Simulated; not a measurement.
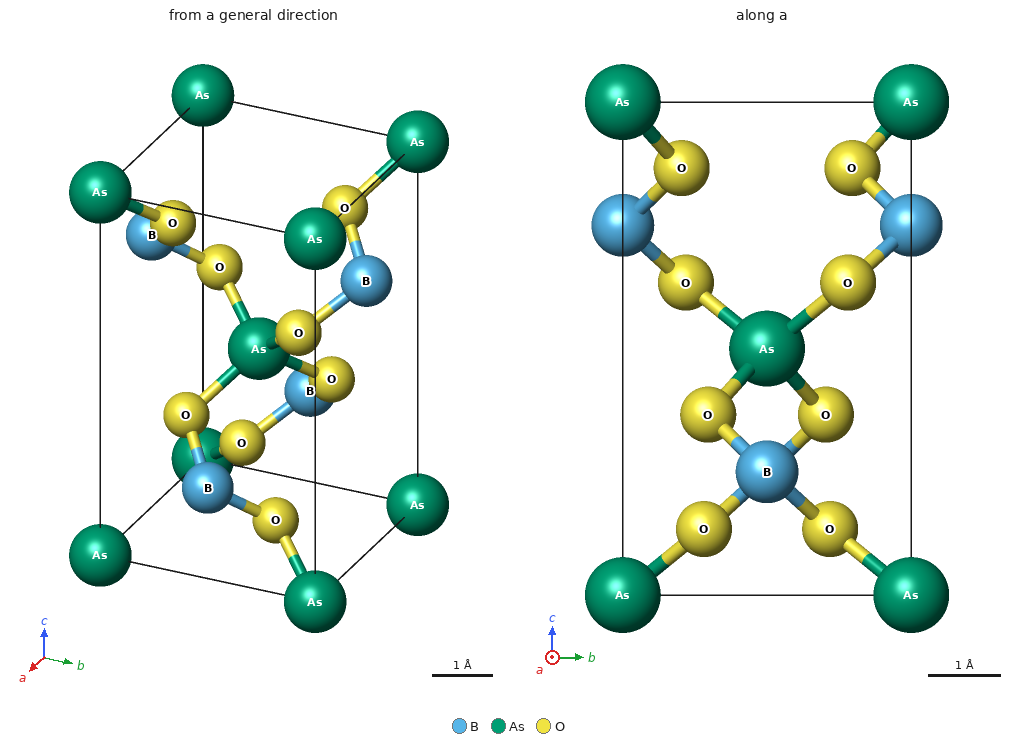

Shown here is a ball-and-stick view of the crystal, taken from a general direction and along the a axis. One conventional unit cell is outlined, and atoms on its boundary appear in each equivalent place.

A stick is drawn for As–O up to 2.15 Å, B–O up to 1.74 Å (cut-off distances).

> Determine the stoichiometry.

BAsO₄. The cell holds 2 B, 2 As, 8 O, counting shared atoms by their share.

> Identify the Bravais lattice.

Body-centred tetragonal.

> What space-group symmetry does the structure have?

I-4 (No. 82), with B on 2c, As on 2a and O on 8g.

> What is As bonded to?

Four O in a tetrahedral arrangement at about 1.7 Å.

> Describe the connectivity.

The bonds build a three-dimensional framework.

The cell started as a structure as deposited in the Crystallography Open Database. Earlier steps of the study, as a rule a relaxation of our own, may have changed the cell and positions, so they can lie some per cent off the listed ones. It was run through an electronic-structure code as a DFT input.

At this level of theory the run's own cell isn't at rest (compressed, at 12 GPa), so its distances can differ from those at equilibrium, the more so the softer the solid.

Cost: the run behind this (6 atoms in its input, 2 SCF iterations) took 20 s of wall time on one thread of Arm Neoverse V2, with a peak memory of 0.38 GiB. The command was `dft run input.yaml --threads 1 --pin off --max-ram 2560MiB --backend cpu --events-out ev --progress --plain --runs-dir out`. The host was shared, so the time is rough. The program was a development build.
